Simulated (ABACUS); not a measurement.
Run report: Ir, geometry relaxation (part 3 of 3)

The same run, continued: Ir (Fm-3m, 1 atom in the cell); Kohn-Sham DFT of a periodic cell, PW91, PseudoDojo NC SR 0.4.1 PBE standard, no spin polarisation (ABACUS 3.10.1); cutoff 925.19 eV, 10×10×10 k-mesh, fermi-dirac of 0.05 eV. The structure derives from an entry of the Crystallography Open Database.

Geometry of the input (Å; fractional positions):
```
0.0000  1.9156  1.9156
1.9156  0.0000  1.9156
1.9156  1.9156  0.0000
Ir 0.0000  0.0000  0.0000
```

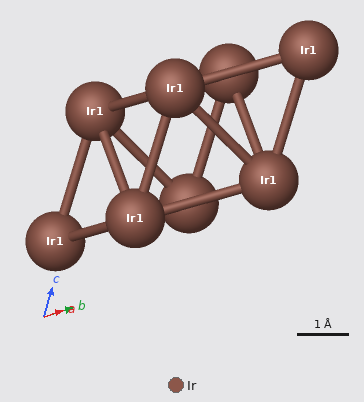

Figure 1. The geometry at step 3 of the log (ball-and-stick view of the cell of the calculation, seen at an oblique angle; atoms are numbered from 1 in the order of the input).

Log, continued
```
 Lattice vectors: (Cartesian coordinate: in unit of a_0)
            -0.000000           +0.715216           +0.715216
            +0.715216           +0.000000           +0.715216
            +0.715216           +0.715216           -0.000000
 Reciprocal vectors: (Cartesian coordinate: in unit of 2 pi/a_0)
            -0.699089           +0.699089           +0.699089
            +0.699089           -0.699089           +0.699089
            +0.699089           +0.699089           -0.699089

 -------------------------------------------
 STEP OF RELAXATION : 4
 -------------------------------------------

[... set-up of the moved cell ...]

 PW ALGORITHM --------------- ION=   4  ELEC=   1--------------------------------
 Notice: Threshold on eigenvalues was too large.
 hsover_error=0.170000 > DRHO=0.000022
 Origin diag ethr = 0.010000
 New diag ethr = 0.000000

 Density error is 0.000022349958
                          Error Threshold = 0.000000130824
----------------------------------------------------------
     Energy           Rydberg                 eV
----------------------------------------------------------
 E_KohnSham     -230.4873686271      -3135.9415303553
 E_Harris       -230.4790494579      -3135.8283422512
 E_Fermi        1.8398679174         25.0326872438
----------------------------------------------------------

[... 2 further cycles ...]
 PW ALGORITHM --------------- ION=   4  ELEC=   4--------------------------------

 Density error is 0.000000004597
                          Error Threshold = 0.000000000276
----------------------------------------------------------
     Energy           Rydberg                 eV
----------------------------------------------------------
 E_KohnSham     -230.4873698112      -3135.9415464657
 E_KS(sigma->0) -230.4870323759      -3135.9369554223
 E_Harris       -230.4876901630      -3135.9459050748
 E_band         -7.0012618558        -95.2570544283
 E_one_elec     -35.5628672324       -483.8576315783
 E_Hartree      29.8952673799        406.7459796007
 E_xc           -43.8776610545       -596.9862052534
 E_Ewald        -180.9414340336      -2461.8345071479
 E_entropy(-TS) -0.0006748707        -0.0091820868
 E_descf        0.0000000000         0.0000000000
 E_exx          0.0000000000         0.0000000000
 E_Fermi        1.8402632665         25.0380662442
----------------------------------------------------------

 charge density convergence is achieved
 final etot is -3135.94154646571 eV
 EFERMI = 25.03806624423 eV

 STATE ENERGY(eV) AND OCCUPATIONS    NSPIN == 1
[... levels at 12 further k points ...]

------------------------------------------------------------------------------------------
 TOTAL-FORCE (eV/Angstrom)
------------------------------------------------------------------------------------------
                       Ir1         0.0000000000         0.0000000000         0.0000000000
------------------------------------------------------------------------------------------

----------------------------------------------------------------
 TOTAL-STRESS (KBAR)
----------------------------------------------------------------
        -6.9010177685        -0.0000000000         0.0000000000
        -0.0000000000        -6.9010177685         0.0000000000
        -0.0000000000         0.0000000000        -6.9010177685
----------------------------------------------------------------
 TOTAL-PRESSURE: -6.901018 KBAR

 Largest gradient in force is 0.000000 eV/A.
 Threshold is 0.010000 eV/A.

 Largest gradient in stress is 6.901018 kbar.
 Threshold is 0.500000 kbar.

 Relaxation is not converged yet!
CARTESIAN COORDINATES ( UNIT =       5.119395628300 Bohr ).
    atom                   x                   y                   z     mag                  vx                  vy                  vz
tauc_Ir1            0.0000000000        0.0000000000        0.0000000000  0.0000        0.0000000000        0.0000000000        0.0000000000

                          Volume (Bohr^3) = 97.398708
                             Volume (A^3) = 14.432982

 Lattice vectors: (Cartesian coordinate: in unit of a_0)
            -0.000000           +0.713328           +0.713328
            +0.713328           +0.000000           +0.713328
            +0.713328           +0.713328           -0.000000
 Reciprocal vectors: (Cartesian coordinate: in unit of 2 pi/a_0)
            -0.700940           +0.700940           +0.700940
            +0.700940           -0.700940           +0.700940
            +0.700940           +0.700940           -0.700940

 -------------------------------------------
 STEP OF RELAXATION : 5
 -------------------------------------------

[... set-up of the moved cell ...]

 PW ALGORITHM --------------- ION=   5  ELEC=   1--------------------------------
 Notice: Threshold on eigenvalues was too large.
 hsover_error=0.170000 > DRHO=0.000001
 Origin diag ethr = 0.010000
 New diag ethr = 0.000000

 Density error is 0.000000194345
                          Error Threshold = 0.000000006011
----------------------------------------------------------
     Energy           Rydberg                 eV
----------------------------------------------------------
 E_KohnSham     -230.4873321615      -3135.9410342151
 E_Harris       -230.4843730457      -3135.9007733792
 E_Fermi        1.8588084319         25.2903861641
----------------------------------------------------------

 PW ALGORITHM --------------- ION=   5  ELEC=   2--------------------------------

 Density error is 0.000000022913
                          Error Threshold = 0.000000001143
----------------------------------------------------------
     Energy           Rydberg                 eV
----------------------------------------------------------
 E_KohnSham     -230.4873322055      -3135.9410348143
 E_Harris       -230.4884322283      -3135.9560013916
 E_Fermi        1.8589180085         25.2918770303
----------------------------------------------------------

 PW ALGORITHM --------------- ION=   5  ELEC=   3--------------------------------

 Density error is 0.000000001239
                          Error Threshold = 0.000000000135
----------------------------------------------------------
     Energy           Rydberg                 eV
----------------------------------------------------------
 E_KohnSham     -230.4873322104      -3135.9410348801
 E_KS(sigma->0) -230.4869982349      -3135.9364909107
 E_Harris       -230.4871999660      -3135.9392356028
 E_band         -6.7301615519        -91.5685455661
 E_one_elec     -34.8688938366       -474.4156391347
 E_Hartree      29.6913294193        403.9712612977
 E_xc           -43.8885872142       -597.1348632829
 E_Ewald        -181.4205126280      -2468.3527058213
 E_entropy(-TS) -0.0006679509        -0.0090879388
 E_descf        0.0000000000         0.0000000000
 E_exx          0.0000000000         0.0000000000
 E_Fermi        1.8588819483         25.2913864059
----------------------------------------------------------

 charge density convergence is achieved
 final etot is -3135.94103488013 eV
 EFERMI = 25.29138640590 eV

 STATE ENERGY(eV) AND OCCUPATIONS    NSPIN == 1
[... levels at 12 further k points ...]

------------------------------------------------------------------------------------------
 TOTAL-FORCE (eV/Angstrom)
------------------------------------------------------------------------------------------
                       Ir1         0.0000000000         0.0000000000         0.0000000000
------------------------------------------------------------------------------------------

----------------------------------------------------------------
 TOTAL-STRESS (KBAR)
----------------------------------------------------------------
        21.3703643640         0.0000000000        -0.0000000000
         0.0000000000        21.3703643640        -0.0000000000
         0.0000000000        -0.0000000000        21.3703643640
----------------------------------------------------------------
 TOTAL-PRESSURE: 21.370364 KBAR

 Largest gradient in force is 0.000000 eV/A.
 Threshold is 0.010000 eV/A.

 Largest gradient in stress is 21.370364 kbar.
 Threshold is 0.500000 kbar.

 Relaxation is not converged yet!
CARTESIAN COORDINATES ( UNIT =       5.119395628300 Bohr ).
    atom                   x                   y                   z     mag                  vx                  vy                  vz
tauc_Ir1            0.0000000000        0.0000000000        0.0000000000  0.0000        0.0000000000        0.0000000000        0.0000000000

                          Volume (Bohr^3) = 97.983540
                             Volume (A^3) = 14.519645

 Lattice vectors: (Cartesian coordinate: in unit of a_0)
            -0.000000           +0.714753           +0.714753
            +0.714753           +0.000000           +0.714753
            +0.714753           +0.714753           -0.000000
 Reciprocal vectors: (Cartesian coordinate: in unit of 2 pi/a_0)
            -0.699543           +0.699543           +0.699543
            +0.699543           -0.699543           +0.699543
            +0.699543           +0.699543           -0.699543

 -------------------------------------------
 STEP OF RELAXATION : 6
 -------------------------------------------

[... set-up of the moved cell ...]

 PW ALGORITHM --------------- ION=   6  ELEC=   1--------------------------------
 Notice: Threshold on eigenvalues was too large.
 hsover_error=0.170000 > DRHO=0.000001
 Origin diag ethr = 0.010000
 New diag ethr = 0.000000

 Density error is 0.000000491319
                          Error Threshold = 0.000000007124
----------------------------------------------------------
     Energy           Rydberg                 eV
----------------------------------------------------------
 E_KohnSham     -230.4873740650      -3135.9416043419
 E_Harris       -230.4917269140      -3136.0008278901
 E_Fermi        1.8449202152         25.1014272823
----------------------------------------------------------

 PW ALGORITHM --------------- ION=   6  ELEC=   2--------------------------------

 Density error is 0.000000057266
                          Error Threshold = 0.000000002890
----------------------------------------------------------
     Energy           Rydberg                 eV
----------------------------------------------------------
 E_KohnSham     -230.4873741635      -3135.9416056813
 E_Harris       -230.4857087659      -3135.9189467845
 E_Fermi        1.8447603867         25.0992527039
----------------------------------------------------------

 PW ALGORITHM --------------- ION=   6  ELEC=   3--------------------------------

 Density error is 0.000000003766
                          Error Threshold = 0.000000000337
----------------------------------------------------------
     Energy           Rydberg                 eV
----------------------------------------------------------
 E_KohnSham     -230.4873741755      -3135.9416058445
 E_KS(sigma->0) -230.4870376173      -3135.9370267356
 E_Harris       -230.4876447638      -3135.9452873877
 E_band         -6.9348930961        -94.3540611275
 E_one_elec     -35.3926551848       -481.5417778619
 E_Hartree      29.8451083743        406.0635313184
 E_xc           -43.8803094697       -597.0222387907
 E_Ewald        -181.0588447790      -2463.4319622926
 E_entropy(-TS) -0.0006731164        -0.0091582178
 E_descf        0.0000000000         0.0000000000
 E_exx          0.0000000000         0.0000000000
 E_Fermi        1.8448171898         25.1000255496
----------------------------------------------------------

 charge density convergence is achieved
 final etot is -3135.94160584453 eV
 EFERMI = 25.10002554958 eV

 STATE ENERGY(eV) AND OCCUPATIONS    NSPIN == 1
 1/12 kpoint (Cartesian) = 0.00000 0.00000 0.00000 (893 pws)
       1     -67.909144       0.002000
       2     -24.323237       0.002000
       3     -24.323237       0.002000
       4     -24.323237       0.002000
       5      14.217003       0.002000
       6      21.296887       0.002000
       7      21.296887       0.002000
       8      21.296887       0.002000
       9      23.882895       0.002000
      10      23.882895       0.002000
      11      38.792426       0.000000
      12      44.133972       0.000000
      13      44.133972       0.000000

 2/12 kpoint (Cartesian) = 0.06995 0.06995 0.06995 (914 pws)
       1     -67.903652       0.016000
       2     -24.393993       0.016000
       3     -24.333051       0.016000
       4     -24.333051       0.016000
       5      14.644601       0.016000
       6      21.086040       0.016000
       7      21.470464       0.016000
       8      21.470464       0.016000
       9      23.780411       0.016000
      10      23.780411       0.016000
      11      39.505743       0.000000
      12      42.463805       0.000000
      13      44.841831       0.000000

 3/12 kpoint (Cartesian) = 0.13991 0.13991 0.13991 (914 pws)
       1     -67.889234       0.016000
       2     -24.576688       0.016000
       3     -24.358607       0.016000
       4     -24.358607       0.016000
       5      15.759207       0.016000
       6      20.759758       0.016000
       7      21.736700       0.016000
       8      21.736700       0.016000
       9      23.796720       0.016000
      10      23.796720       0.016000
      11      39.775069       0.000000
      12      41.055902       0.000000
      13      46.777757       0.000000

 4/12 kpoint (Cartesian) = 0.20986 0.20986 0.20986 (905 pws)
       1     -67.871369       0.016000
       2     -24.797719       0.016000
       3     -24.390017       0.016000
       4     -24.390017       0.016000
       5      16.866911       0.016000
       6      21.196376       0.016000
       7      21.612226       0.016000
       8      21.612226       0.016000
       9      24.483331       0.016000
      10      24.483331       0.016000
      11      37.060264       0.000000
      12      40.626471       0.000000
      13      47.765839       0.000000

 5/12 kpoint (Cartesian) = 0.27982 0.27982 0.27982 (899 pws)
       1     -67.856883       0.016000
       2     -24.972875       0.016000
       3     -24.415291       0.016000
       4     -24.415291       0.016000
       5      17.207398       0.016000
       6      21.327350       0.016000
       7      21.327350       0.016000
       8      23.000442       0.016000
       9      25.442202       0.000017
      10      25.442202       0.000017
      11      33.899200       0.000000
      12      39.016256       0.000000
      13      45.053310       0.000000

 6/12 kpoint (Cartesian) = 0.34977 0.34977 0.34977 (886 pws)
       1     -67.851340       0.008000
       2     -25.038944       0.008000
       3     -24.424909       0.008000
       4     -24.424909       0.008000
       5      17.214435       0.008000
       6      21.204355       0.008000
       7      21.204355       0.008000
       8      24.387021       0.008000
       9      25.892356       0.000000
      10      25.892356       0.000000
      11      32.026737       0.000000
      12      38.450777       0.000000
      13      43.976495       0.000000

[... levels at 6 further k points ...]

------------------------------------------------------------------------------------------
 TOTAL-FORCE (eV/Angstrom)
------------------------------------------------------------------------------------------
                       Ir1         0.0000000000         0.0000000000         0.0000000000
------------------------------------------------------------------------------------------

----------------------------------------------------------------
 TOTAL-STRESS (KBAR)
----------------------------------------------------------------
        -0.2849371892        -0.0000000000         0.0000000000
         0.0000000000        -0.2849371892        -0.0000000000
         0.0000000000        -0.0000000000        -0.2849371892
----------------------------------------------------------------
 TOTAL-PRESSURE: -0.284937 KBAR

 Largest gradient in force is 0.000000 eV/A.
 Threshold is 0.010000 eV/A.

 Largest gradient in stress is 0.284937 kbar.
 Threshold is 0.500000 kbar.

 Relaxation is converged!

 --------------------------------------------
 !FINAL_ETOT_IS -3135.9416058445258386 eV
 --------------------------------------------
```

Trajectory as extended XYZ (Å, eV, eV/Å), 6 frames, from step=0 to step=5
```
1
Lattice="0.0000 1.9156 1.9156 1.9156 0.0000 1.9156 1.9156 1.9156 0.0000" Properties=species:S:1:pos:R:3:forces:R:3 step=0 energy=-3135.92461 pressure_GPa=12.20
Ir    0.0000    0.0000    0.0000    0.0000   0.0000   0.0000
1
Lattice="0.0000 2.0182 2.0182 2.0182 0.0000 2.0182 2.0182 2.0182 -0.0000" Properties=species:S:1:pos:R:3:forces:R:3 step=1 energy=-3135.72626 pressure_GPa=-31.72
Ir    0.0000    0.0000    0.0000    0.0000   0.0000   0.0000
1
Lattice="-0.0000 1.9376 1.9376 1.9376 0.0000 1.9376 1.9376 1.9376 -0.0000" Properties=species:S:1:pos:R:3:forces:R:3 step=2 energy=-3135.94155 pressure_GPa=-0.64
Ir    0.0000    0.0000    0.0000    0.0000   0.0000   0.0000
1
Lattice="-0.0000 1.9376 1.9376 1.9376 0.0000 1.9376 1.9376 1.9376 -0.0000" Properties=species:S:1:pos:R:3:forces:R:3 step=3 energy=-3135.94155 pressure_GPa=-0.69
Ir    0.0000    0.0000    0.0000    0.0000   0.0000   0.0000
1
Lattice="-0.0000 1.9325 1.9325 1.9325 0.0000 1.9325 1.9325 1.9325 -0.0000" Properties=species:S:1:pos:R:3:forces:R:3 step=4 energy=-3135.94103 pressure_GPa=2.14
Ir    0.0000    0.0000    0.0000    0.0000   0.0000   0.0000
1
Lattice="-0.0000 1.9363 1.9363 1.9363 0.0000 1.9363 1.9363 1.9363 -0.0000" Properties=species:S:1:pos:R:3:forces:R:3 step=5 energy=-3135.94161 pressure_GPa=-0.03
Ir    0.0000    0.0000    0.0000    0.0000   0.0000   0.0000
```

Launch command: `OMP_NUM_THREADS=1 mpirun -np 4 abacus > log`.
